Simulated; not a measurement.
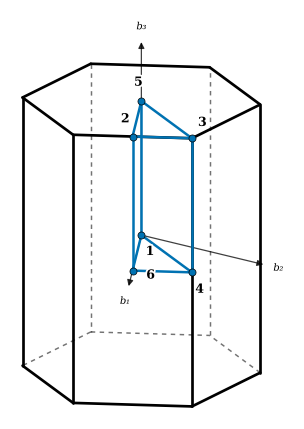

For Cr, the end point of a relaxation with the program, DFT PBE, scalar-relativistic, plane waves, PAW; the starting structure was generated, so it need not be a known form of this composition: the first Brillouin zone of a primitive hexagonal lattice (hP; extended symbol hP2) is drawn with its special points numbered. The drawing is computed from the coordinates (standard cell, symmetry found to 0.002 Å).

a = 3.812 Å, b = 3.812 Å, c = 2.387 Å, α = 90.00°, β = 90.00°, γ = 120.00°.

Labels and path follow the convention of Hinuma et al. (2017), as computed by seekpath; the arrows show the directions of the reciprocal primitive vectors b₁, b₂, b₃, in which coordinates are given.

**Give the label and coordinates of each numbered point.**

| no. | label | coordinates |
| --- | --- | --- |
| 1 | Γ | (0, 0, 0) |
| 2 | L | (1/2, 0, 1/2) |
| 3 | H | (1/3, 1/3, 1/2) |
| 4 | K | (1/3, 1/3, 0) |
| 5 | A | (0, 0, 1/2) |
| 6 | M | (1/2, 0, 0) |

Timing: the PBE cell relaxation behind this (2 atoms in its input) took 63 s of wall time on one thread (processor not recorded). The program was a development build.
